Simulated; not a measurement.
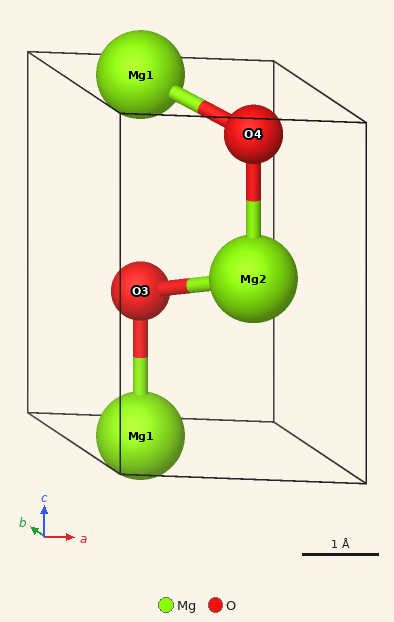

**Figure 1.** The structure as given in the input (ball-and-stick view of the cell of the calculation, seen slightly off an axis; atoms are numbered from 1 in the order of the input). Near neighbours in the crystal (not all of them lie inside the picture): Mg has 4 O at 1.96 to 1.98 Å; O has 4 Mg at 1.96 to 1.98 Å.

**What a change does: single-point calculation on MgO**

System: MgO (P6₃mc, 4 atoms in the cell).
Method of the first run: DFT PBE, scalar-relativistic, plane waves, PAW, no spin polarisation.

The structure derives from a Materials Project entry. Text and figures count atoms from 1; the logs count them from 0 in places.

Input file, the first run:
```yaml
crystal:
  lattice:
    - [3.2851617235, 0.0, 0.0]
    - [-1.6425808618, 2.8450335081, 0.0]
    - [0.0, 0.0, 4.9487987594]
  atoms:
    - { symbol: Mg, position: [0.33333333, 0.66666667, 0.00215974] }
    - { symbol: Mg, position: [0.66666667, 0.33333333, 0.50215974] }
    - { symbol: O, position: [0.33333333, 0.66666667, 0.40244026] }
    - { symbol: O, position: [0.66666667, 0.33333333, 0.90244026] }
basis:
  ecutwfc: 420
kpoints:
  mp_grid: { grid: [9, 9, 6] }
hamiltonian:
  xc: pbe
scf:
  occupations: { method: gaussian, width: 0.02 }
output:
  forces: true
  stress: true
  eigenvalues: true
  populations: true
```

Launched with:
```bash
dft run input.yaml --threads 1 --pin off --max-ram 1331MiB --backend cpu --events-out ev --progress --plain --runs-dir out
```

Hardware: 1 thread of an x86-64 CPU, shared host.

Output, shortened to warnings, some set-up lines, iterations and results (the first run):
```
Basis set: ecut = 420 eV, 929 PW (Γ), exchange–correlation on 48×48×72 points (8 copies of the dense FFT grid, shifted against one another)
Symmetry: 12 space group operations
k-points: 48 of 486 (time reversal used)
Initial density: superposition of atomic densities (neutral atoms: chi_scale 0, normalization atom), corrected by the library's trained network
[...]
SCF iter   1: F=—  HF=-4987.963337 eV  |F-HF|=—  |Δ(HF+E_count)|=         —  Δρ=1.20e-3  dr2=4.84e-4  ethr=1.77e-3  ⟨swp⟩=6.1  Hψ=4527  notcnv=0
SCF iter   2: F=—  HF=-4987.962920 eV  |F-HF|=—  |Δ(HF+E_count)|=   4.17e-4  Δρ=4.63e-4  dr2=4.81e-5  ethr=1.51e-6  ⟨swp⟩=2.2  Hψ=2222  notcnv=0
SCF iter   3: F=—  HF=-4987.962688 eV  |F-HF|=—  |Δ(HF+E_count)|=   2.32e-4  Δρ=2.61e-4  dr2=2.26e-5  ethr=1.50e-7  ⟨swp⟩=2.3  Hψ=1657  notcnv=0
SCF iter   4: F=—  HF=-4987.962695 eV  |F-HF|=—  |Δ(HF+E_count)|=   6.35e-6  Δρ=8.35e-5  dr2=2.40e-6  ethr=7.06e-8  ⟨swp⟩=2.9  Hψ=1784  notcnv=0
SCF iter   5: F=—  HF=-4987.962695 eV  |F-HF|=—  |Δ(HF+E_count)|=   7.49e-7  Δρ=3.99e-5  dr2=6.51e-7  ethr=7.51e-9  ⟨swp⟩=2.1  Hψ=1607  notcnv=0
SCF iter   6: F=-4987.962695 eV  HF=-4987.962695 eV  |F-HF|=2.28e-9  |Δ(HF+E_count)|=   5.11e-8  Δρ=7.11e-6  dr2=1.04e-8  ethr=3.13e-10  ⟨swp⟩=3.8  Hψ=4146  notcnv=0
SCF 1 converged in 6 iterations: F = -4987.962695 eV  dr2 = 1.04e-8
SCF converged after 6 iterations
Free energy (F): -4987.962695 eV
Harris-Foulkes:  -4987.962695 eV  (|F-HF|=2.28e-9)
Internal energy: -4987.962695 eV  (E = F + TS)
E sigma→0 (E₀):  -4987.962695 eV
Fermi energy:    7.069468 eV
--- Per-component energies (eV) ---
  E_band       = -661.378705
  E_kinetic    = 509.778086
  E_local      = -3707.136377  (includes V_loc(G=0)·N_el)
  E_nonlocal   = 286.187646
  E_hartree    = 1321.042601
  E_xc         = -209.551659
  E_vxc        = -268.367764  (∫ρ·V_xc dr)
  E_paw        = -899.660961  (= ΣΔE_a)
  E_vpaw       = -123.927428  (= ΣTr[D̂ρ^β])
  E_aug_tail   = 0.004943  (compensation charges beyond the density's cutoff)
  E_ewald      = -2288.626974
  E_smearing   = -0.000000  (= −TS)
  E_closure    = 0.000000  (closes the sum)
  Σ components = -4987.962695   (vs F -4987.962695, Δ=0.00e0)
--- Forces (eV/Å), atoms counted from 1 ---
  atom   1  Mg    -0.00000000     0.00000000    -0.01256980
  atom   2  Mg     0.00000000    -0.00000000    -0.01256980
  atom   3  O      0.00000000     0.00000000     0.01252501
  atom   4  O     -0.00000000    -0.00000000     0.01252501
  max |Σ_I F_I| component: 8.96e-5 eV/Å
--- Stress (GPa, compression-positive) ---
        6.184612      -0.000000      -0.000000
       -0.000000       6.184612       0.000000
       -0.000000       0.000000       5.953209
  P = ⅓ Tr σ = 6.1075 GPa (61.075 kbar)
--- Löwdin populations: 4 sites ---
  site symbol       q [e]
     0     Mg      8.4611
     1     Mg      8.4611
     2      O      7.4040
     3      O      7.4040
  spilling = 0.008430 (of n_electrons = 32.000000)
```

For the second run the input was changed thus:
```diff
-    - [3.2851617235, 0.0, 0.0]
-    - [-1.6425808618, 2.8450335081, 0.0]
-    - [0.0, 0.0, 4.9487987594]
+    - [3.3077869865, 0.0, 0.0]
+    - [-1.6538934933, 2.8646275606, 0.0]
+    - [0.0, 0.0, 4.98288167]
-    - { symbol: O, position: [0.33333333, 0.66666667, 0.40244026] }
+    - { symbol: O, position: [0.3583933844, 0.6634097021, 0.3994620637] }
-  xc: pbe
+  xc: pbesol
-  populations: true
```

What does this change do to the results?

The total energies belong to different methods, so their difference says nothing on which is more stable or more accurate. The gap on the mesh goes from 3.59 to 3.34 eV. The pressure goes from 6.11 to 0.76 GPa. The largest force goes from 0.013 to 0.974 eV/Å. The volume per atom goes from 11.56 to 11.80 Å³. The functional changes from PBE to PBEsol. The SCF takes 7 iterations against 6. The irreducible k-points go from 48 to 244.

Output, shortened to warnings, some set-up lines, iterations and results (the second run):
```
Basis set: ecut = 420 eV, 929 PW (Γ), exchange–correlation on 48×48×72 points (8 copies of the dense FFT grid, shifted against one another)
Symmetry: 1 space group operations
k-points: 244 of 486 (time reversal used)
Initial density: superposition of atomic densities (neutral atoms: chi_scale 0, normalization atom), corrected by the library's trained network
[...]
SCF iter   1: F=—  HF=-4951.257032 eV  |F-HF|=—  |Δ(HF+E_count)|=         —  Δρ=1.39e-2  dr2=7.82e-2  ethr=1.77e-3  ⟨swp⟩=6.1  Hψ=22939  notcnv=0
SCF iter   2: F=—  HF=-4951.235604 eV  |F-HF|=—  |Δ(HF+E_count)|=   2.14e-2  Δρ=2.79e-3  dr2=1.38e-3  ethr=2.44e-4  ⟨swp⟩=2.0  Hψ=9059  notcnv=0
SCF iter   3: F=—  HF=-4951.235268 eV  |F-HF|=—  |Δ(HF+E_count)|=   3.36e-4  Δρ=1.04e-3  dr2=3.63e-4  ethr=4.31e-6  ⟨swp⟩=3.0  Hψ=9744  notcnv=0
SCF iter   4: F=—  HF=-4951.235285 eV  |F-HF|=—  |Δ(HF+E_count)|=   1.73e-5  Δρ=2.74e-4  dr2=3.67e-5  ethr=1.13e-6  ⟨swp⟩=2.0  Hψ=8502  notcnv=0
SCF iter   5: F=—  HF=-4951.235194 eV  |F-HF|=—  |Δ(HF+E_count)|=   9.15e-5  Δρ=3.83e-5  dr2=7.51e-7  ethr=1.15e-7  ⟨swp⟩=2.2  Hψ=6868  notcnv=0
SCF iter   6: F=—  HF=-4951.235195 eV  |F-HF|=—  |Δ(HF+E_count)|=   7.64e-7  Δρ=2.10e-5  dr2=1.65e-7  ethr=3.13e-10  ⟨swp⟩=6.0  Hψ=23010  notcnv=0
SCF iter   7: F=-4951.235195 eV  HF=-4951.235195 eV  |F-HF|=4.95e-9  |Δ(HF+E_count)|=   3.09e-8  Δρ=4.17e-6  dr2=6.79e-9  ethr=3.13e-10  ⟨swp⟩=4.0  Hψ=15128  notcnv=0
SCF 1 converged in 7 iterations: F = -4951.235195 eV  dr2 = 6.79e-9
SCF converged after 7 iterations
Free energy (F): -4951.235195 eV
Harris-Foulkes:  -4951.235195 eV  (|F-HF|=4.95e-9)
Internal energy: -4951.235195 eV  (E = F + TS)
E sigma→0 (E₀):  -4951.235195 eV
Fermi energy:    6.615762 eV
--- Per-component energies (eV) ---
  E_band       = -668.065011
  E_kinetic    = 507.106638
  E_local      = -3729.039440  (includes V_loc(G=0)·N_el)
  E_nonlocal   = 288.051184
  E_hartree    = 1326.564957
  E_xc         = -206.249716
  E_vxc        = -265.629595  (∫ρ·V_xc dr)
  E_paw        = -865.802125  (= ΣΔE_a)
  E_vpaw       = -121.690346  (= ΣTr[D̂ρ^β])
  E_aug_tail   = 0.004940  (compensation charges beyond the density's cutoff)
  E_ewald      = -2272.059932
  E_core_change = 0.188300  (= ΣΔE_core)
  E_smearing   = -0.000000  (= −TS)
  E_closure    = -0.000000  (closes the sum)
  Σ components = -4951.235195   (vs F -4951.235195, Δ=0.00e0)
--- Forces (eV/Å), atoms counted from 1 ---
  atom   1  Mg     0.06691596    -0.00674793    -0.02706040
  atom   2  Mg     0.81750658    -0.21516706     0.02544572
  atom   3  O     -0.94192521     0.23272781     0.08209030
  atom   4  O      0.05750061    -0.01081323    -0.08045712
  max |Σ_I F_I| component: 1.85e-5 eV/Å
--- Stress (GPa, compression-positive) ---
        1.062152      -2.572469       1.183591
       -2.572471       0.192914      -0.340445
        1.183592      -0.340445       1.021685
  P = ⅓ Tr σ = 0.7589 GPa (7.589 kbar)
```

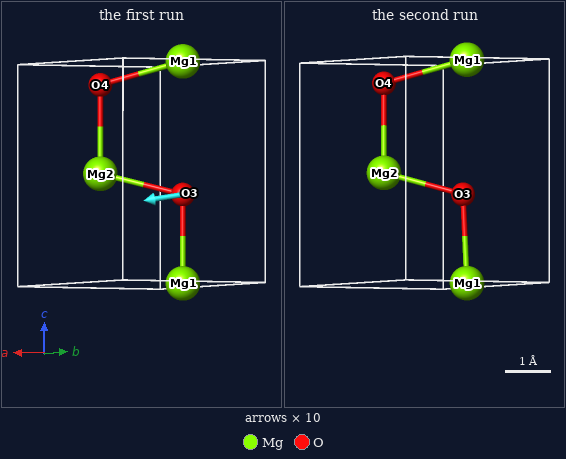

**Figure 2.** The two input geometries at one scale (ball-and-stick view of the cell of the calculation, seen at an oblique angle). The teal arrows on the first give the shifts of the atoms relative to the cell, magnified 10 times. The largest move relative to the cell is that of O3, 0.090 Å. Mg stays in place. Cell: a = b 3.285 → 3.308 Å (+0.7 %), c 4.949 → 4.983 Å (+0.7 %). Volume +2.1 %. Among the contacts that change: Mg2–O3 1.960 → 2.047 Å, Mg2–O4 1.981 → 1.995 Å, Mg1–O4 1.960 → 1.973 Å.

The two runs side by side:

```csv
quantity,the first run,the second run
outcome,converged,converged
free energy per atom (eV),−1246.9907,−1237.8088
gap on the mesh (eV),3.59,3.34
pressure (GPa),6.11,0.76
volume per atom (Å³),11.56,11.80
largest force (eV/Å),0.013,0.974
SCF iterations,6,7
irreducible k-points,48,244
plane waves at Γ,929,929
wall time (shared host),4.5 s,22 s
```

For the first run: The cell is under a pressure of 6.1 GPa at this level, so it is not at its volume of zero pressure.
